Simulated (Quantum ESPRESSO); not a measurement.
# CuCl2 (I4/mmm) in Quantum ESPRESSO: reference runs

How does CuCl2 come out in PBEsol? The cell is run as given.

Program: Quantum ESPRESSO 7.5. These are calculated values, not measurements. Logs are shortened: lines on timing, memory, paths and dates and some standing lists are left out, and cuts for length are marked.

### 1 The crystal as given

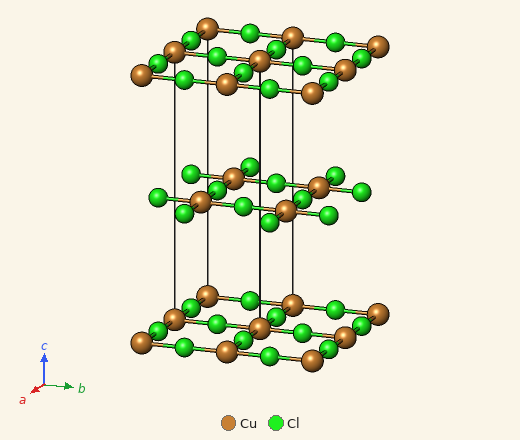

The structure, seen slightly off an axis (copper orange, chlorine green).

Measurements of this composition are mostly on another form, of space group No. 12.

### 2 Single point, PBEsol

The input, pw.in:

```
&CONTROL
  calculation = 'scf'
  prefix = 'pwscf'
  outdir = './tmp'
  pseudo_dir = './pseudo'
  tprnfor = .true.
  tstress = .true.
  disk_io = 'low'
/
&SYSTEM
  ibrav = 0
  celldm(1) = 8
  nat = 3
  ntyp = 2
  ecutwfc = 56
  ecutrho = 448
  nbnd = 24
  occupations = 'smearing'
  smearing = 'fd'
  degauss = 0.00367493
/
&ELECTRONS
  conv_thr = 6d-10
  electron_maxstep = 120
  mixing_beta = 0.5
/
ATOMIC_SPECIES
Cu    63.5460 cu_pbesol_v1.2.uspp.F.UPF
Cl    35.4500 cl_pbesol_v1.4.uspp.F.UPF
CELL_PARAMETERS alat
 -0.5326332449559   0.5326332449559   1.6204172389373
  0.5326332449559  -0.5326332449559   1.6204172389373
  0.5326332449559   0.5326332449559  -1.6204172389373
ATOMIC_POSITIONS crystal
Cu     0.0000000000    0.0000000000    0.0000000000
Cl     0.0000000000    0.5000000000    0.5000000000
Cl     0.5000000000    0.0000000000    0.5000000000
K_POINTS automatic
8 8 8 0 0 0
```

The input, pp_density.in:

```
&INPUTPP
  prefix = 'pwscf'
  outdir = './tmp'
  filplot = 'density.dat'
  plot_num = 0
/
&PLOT
  nfile = 1
  filepp(1) = 'density.dat'
  iflag = 3
  output_format = 6
  fileout = 'density.cube'
/
```

The input, pp_potential.in:

```
&INPUTPP
  prefix = 'pwscf'
  outdir = './tmp'
  filplot = 'potential.dat'
  plot_num = 11
/
&PLOT
  nfile = 1
  filepp(1) = 'potential.dat'
  iflag = 3
  output_format = 6
  fileout = 'potential.cube'
/
```

Potentials or basis: GBRV 1.5 PBEsol.

Command:

```bash
> OMP_NUM_THREADS=1 mpirun -n 2 pw.x -nk 2 -in pw.in > pw.out
> OMP_NUM_THREADS=1 mpirun -n 1 pp.x -in pp_density.in > pp_density.out
> OMP_NUM_THREADS=1 mpirun -n 1 pp.x -in pp_potential.in > pp_potential.out
```

pw.out:

```text
This program is part of the open-source Quantum ESPRESSO suite
     for quantum simulation of materials; please cite
         "P. Giannozzi et al., J. Phys.:Condens. Matter 21 395502 (2009);
         "P. Giannozzi et al., J. Phys.:Condens. Matter 29 465901 (2017);
         "P. Giannozzi et al., J. Chem. Phys. 152 154105 (2020);
     in publications or presentations arising from this work. More details at

     Message from routine setup:
     using ibrav=0 with symmetry is DISCOURAGED, use correct ibrav instead

     K-points division:     npool     =       2
     Subspace diagonalization in iterative solution of the eigenvalue problem:
     a serial algorithm will be used

     G-vector sticks info
     --------------------
     sticks:   dense  smooth     PW     G-vecs:    dense   smooth      PW
     Sum        5575    2777    915               150767    53317    9991

     Using Slab Decomposition

     bravais-lattice index     =            0
     lattice parameter (alat)  =       8.0000  a.u.
     unit-cell volume          =     941.4849 (a.u.)^3
     number of atoms/cell      =            3
     number of atomic types    =            2
     number of electrons       =        33.00
     number of Kohn-Sham states=           24
     kinetic-energy cutoff     =      56.0000  Ry
     charge density cutoff     =     448.0000  Ry
     scf convergence threshold =      6.0E-10
     mixing beta               =       0.5000
     number of iterations used =            8  plain     mixing
     Exchange-correlation= SLA  PW   PSX  PSC
                           (   1   4  10   8   0   0   0)

     celldm(1)=   8.000000  celldm(2)=   0.000000  celldm(3)=   0.000000
     celldm(4)=   0.000000  celldm(5)=   0.000000  celldm(6)=   0.000000

     crystal axes: (cart. coord. in units of alat)
               a(1) = (  -0.532633   0.532633   1.620417 )
               a(2) = (   0.532633  -0.532633   1.620417 )
               a(3) = (   0.532633   0.532633  -1.620417 )

     reciprocal axes: (cart. coord. in units 2 pi/alat)
               b(1) = (  0.000000  0.938732  0.308563 )
               b(2) = (  0.938732  0.000000  0.308563 )
               b(3) = (  0.938732  0.938732  0.000000 )

     PseudoPot. # 1 for Cu read from file:
     cu_pbesol_v1.2.uspp.F.UPF
     Pseudo is Ultrasoft + core correction, Zval = 19.0
     Generated by new atomic code, or converted to UPF format
     Using radial grid of  867 points,  6 beta functions with:
                l(1) =   0
                l(2) =   0
                l(3) =   1
                l(4) =   1
                l(5) =   2
                l(6) =   2
     Q(r) pseudized with  8 coefficients,  rinner =    1.150   1.150   1.150
                                                       1.150   1.150

     PseudoPot. # 2 for Cl read from file:
     cl_pbesol_v1.4.uspp.F.UPF
     Pseudo is Ultrasoft + core correction, Zval =  7.0
     Generated by new atomic code, or converted to UPF format
     Using radial grid of  909 points,  6 beta functions with:
                l(1) =   0
                l(2) =   0
                l(3) =   1
                l(4) =   1
                l(5) =   2
                l(6) =   2
     Q(r) pseudized with  8 coefficients,  rinner =    1.300   1.300   1.300
                                                       1.300   1.300

     atomic species   valence    mass     pseudopotential
     Cu               19.00    63.54600     Cu( 1.00)
     Cl                7.00    35.45000     Cl( 1.00)

     16 Sym. Ops., with inversion, found

   Cartesian axes

     site n.     atom                  positions (alat units)
         1        Cu     tau(   1) = (   0.0000000   0.0000000   0.0000000  )
         2        Cl     tau(   2) = (   0.5326332   0.0000000   0.0000000  )
         3        Cl     tau(   3) = (   0.0000000   0.5326332   0.0000000  )

     number of k points=    59  Fermi-Dirac smearing, width (Ry)=  0.0037
                       cart. coord. in units 2pi/alat
        k(    1) = (   0.0000000   0.0000000   0.0000000), wk =   0.0039062
        k(    2) = (   0.1173415   0.1173415   0.0000000), wk =   0.0156250
        k(    3) = (   0.2346831   0.2346831   0.0000000), wk =   0.0156250
        k(    4) = (   0.3520246   0.3520246   0.0000000), wk =   0.0156250
        k(    5) = (  -0.4693661  -0.4693661   0.0000000), wk =   0.0078125
        k(    6) = (   0.1173415   0.0000000   0.0385703), wk =   0.0312500
[... 51 lines left out ...]
        k(   58) = (  -0.8213907  -0.1173415   0.0000000), wk =   0.0156250
        k(   59) = (  -0.9387322  -0.9387322  -0.3085625), wk =   0.0039062

     Dense  grid:   150767 G-vectors     FFT dimensions: ( 100, 100, 100)

     Smooth grid:    53317 G-vectors     FFT dimensions: (  72,  72,  72)

     Initial potential from superposition of free atoms

     starting charge      32.0000, renormalised to      33.0000

     negative rho (up, down):  3.173E-02 0.000E+00
     Starting wfcs are   21 randomized atomic wfcs +    3 random wfcs

     Self-consistent Calculation

     iteration #  1     ecut=    56.00 Ry     beta= 0.50
     Davidson diagonalization with overlap
     ethr =  1.00E-02,  avg # of iterations =  8.6

     negative rho (up, down):  3.064E-02 0.000E+00
[... 55 lines left out ...]
     total energy              =    -469.97962301 Ry
     estimated scf accuracy    <       0.00012871 Ry

     iteration #  8     ecut=    56.00 Ry     beta= 0.50
     Davidson diagonalization with overlap
     c_bands:  1 eigenvalues not converged
     ethr =  3.90E-07,  avg # of iterations = 10.1

     negative rho (up, down):  2.961E-02 0.000E+00

     total energy              =    -469.97971698 Ry
     estimated scf accuracy    <       0.00000785 Ry
[... 46 lines left out ...]
     iteration # 14     ecut=    56.00 Ry     beta= 0.50
     Davidson diagonalization with overlap
     ethr =  1.81E-11,  avg # of iterations =  4.9

     negative rho (up, down):  2.960E-02 0.000E+00

     End of self-consistent calculation

          k = 0.0000 0.0000 0.0000 (  6639 PWs)   bands (ev):

  -113.1602 -70.8845 -70.8845 -70.3872 -16.5610 -15.4048  -5.7954  -5.7954
    -4.2916  -3.9376  -3.5625  -3.5147  -3.5147  -3.2940  -2.9241  -2.6213
    -2.6213   1.1377   3.8931   6.0115   6.9257   8.2055   8.2055   8.3820
[... 105 lines left out ...]
  -113.1602 -70.8846 -70.8845 -70.3872 -16.0221 -15.8512  -6.9752  -5.3422
    -4.7298  -4.4909  -3.6591  -3.6086  -3.5092  -3.3334  -2.5022  -2.3710
    -2.2948   4.5065   4.5829   6.1426   6.1958   7.8977   7.9131   9.1277

          k =-0.3520 0.1173-0.1543 (  6647 PWs)   bands (ev):

  -113.1602 -70.8846 -70.8845 -70.3872 -16.1481 -15.7082  -6.9484  -5.7198
    -4.8718  -4.4590  -3.9411  -3.2868  -3.2009  -3.1708  -2.4955  -2.3679
    -2.0315   3.9138   4.4624   5.6369   6.7140   7.6344   8.6235   8.9889

          k =-0.2347 0.2347-0.1543 (  6666 PWs)   bands (ev):

  -113.1602 -70.8845 -70.8845 -70.3872 -16.2194 -15.6196  -6.9167  -6.0038
    -4.9957  -4.4102  -4.1015  -3.1493  -2.9275  -2.8605  -2.7509  -2.4845
    -1.5066   3.2930   4.3682   5.4065   6.9554   7.9969   8.1136   8.9631

          k = 0.2347 0.2347 0.0771 (  6659 PWs)   bands (ev):
[... 223 lines left out ...]
  -113.1602 -70.8845 -70.8845 -70.3872 -16.5609 -15.4048  -5.7957  -5.7957
    -4.3094  -3.9376  -3.5626  -3.5145  -3.5145  -3.2914  -2.9215  -2.6213
    -2.6213   1.2003   4.2342   5.3836   7.6852   7.9291   8.3858   8.4545

     the Fermi energy is    -1.9435 ev

!    total energy              =    -469.97971431 Ry
     estimated scf accuracy    <          3.7E-10 Ry
     smearing contrib. (-TS)   =      -0.00122499 Ry
     internal energy E=F+TS    =    -469.97848932 Ry

     The total energy is F=E-TS. E is the sum of the following terms:
     one-electron contribution =    -640.04682954 Ry
     hartree contribution      =     323.46475245 Ry
     xc contribution           =     -56.96726370 Ry
     ewald contribution        =     -96.42914854 Ry

     convergence has been achieved in  14 iterations

     negative rho (up, down):  2.960E-02 0.000E+00

     Forces acting on atoms (cartesian axes, Ry/au):

     atom    1 type  1   force =     0.00000000    0.00000000    0.00000000
     atom    2 type  2   force =     0.00000000    0.00000000    0.00000000
     atom    3 type  2   force =    -0.00000000   -0.00000000   -0.00000000

     Total force =     0.000000     Total SCF correction =     0.000000

     Computing stress (Cartesian axis) and pressure

     negative rho (up, down):  2.960E-02 0.000E+00
          total   stress  (Ry/bohr**3)                   (kbar)     P=       -9.00
  -0.00009007   0.00000000   0.00000000          -13.25        0.00        0.00
   0.00000000  -0.00009007   0.00000000            0.00      -13.25        0.00
   0.00000000   0.00000000  -0.00000349            0.00        0.00       -0.51

=------------------------------------------------------------------------------=
   JOB DONE.
=------------------------------------------------------------------------------=
```

pp_potential.out:

```text
This program is part of the open-source Quantum ESPRESSO suite
     for quantum simulation of materials; please cite
         "P. Giannozzi et al., J. Phys.:Condens. Matter 21 395502 (2009);
         "P. Giannozzi et al., J. Phys.:Condens. Matter 29 465901 (2017);
         "P. Giannozzi et al., J. Chem. Phys. 152 154105 (2020);
     in publications or presentations arising from this work. More details at

     IMPORTANT: XC functional enforced from input :
     Exchange-correlation= PBESOL
                           (   1   4  10   8   0   0   0)
     Any further DFT definition will be discarded
     Please, verify this is what you really want

     G-vector sticks info
     --------------------
     sticks:   dense  smooth     PW     G-vecs:    dense   smooth      PW
     Sum        5575    2777    915               150767    53317    9991

     Using Slab Decomposition

     negative rho (up, down):  2.960E-02 0.000E+00

     Calling punch_plot, plot_num =  11
     Writing data to file  potential.dat
     Reading data from file  potential.dat

     Writing data to be plotted to file potential.cube
     Plot Type: 3D                     Output format: Gaussian cube

=------------------------------------------------------------------------------=
   JOB DONE.
=------------------------------------------------------------------------------=
```

It took 4.3 min on 2 MPI ranks of Arm Neoverse V2, shared host; peak memory 0.9 GiB.

What came out:

- Free energy: -6394.3998 eV
- Pressure: -0.9 GPa
- Band gap on the k mesh: none (metal or under the smearing width)

Levels at points of the mesh, in eV from the Fermi level:
```tsv
k point	band 15	band 16	band 17	band 18	band 19	band 20
(0.00, 0.00, 0.00)	-0.98	-0.68	-0.68	3.08	5.84	7.96
(0.00, 0.00, -0.50)	-0.33	0.22	1.99	5.26	8.18	8.39
(0.00, -0.50, 0.00)	-0.56	-0.43	-0.35	6.45	6.53	8.09
(-0.50, -0.50, -0.50)	-0.98	-0.68	-0.68	3.14	6.18	7.33
```

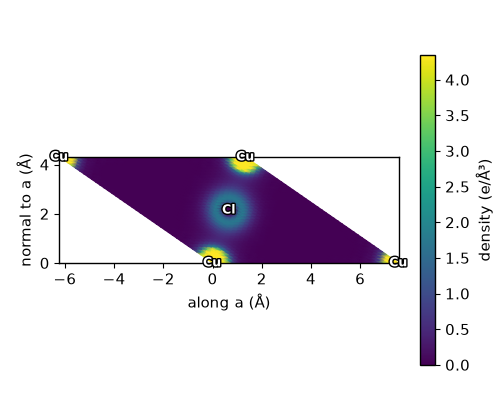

Electron density as the program wrote it (valence pseudo-density) in the ac plane at y = 0.000 (fractional), which holds Cu and Cl.

Caveat: an odd number of electrons without spin polarisation forces a metal; a magnetic or distorted state may lie lower; the run has no spin polarisation, though such a crystal can be magnetic; semilocal functionals often make such compounds metallic where correlation or magnetic order opens a gap, which also shifts bond lengths. With open d or f shells a metallic result of PBEsol can be an artefact of self-interaction; +U or a hybrid may open a gap.
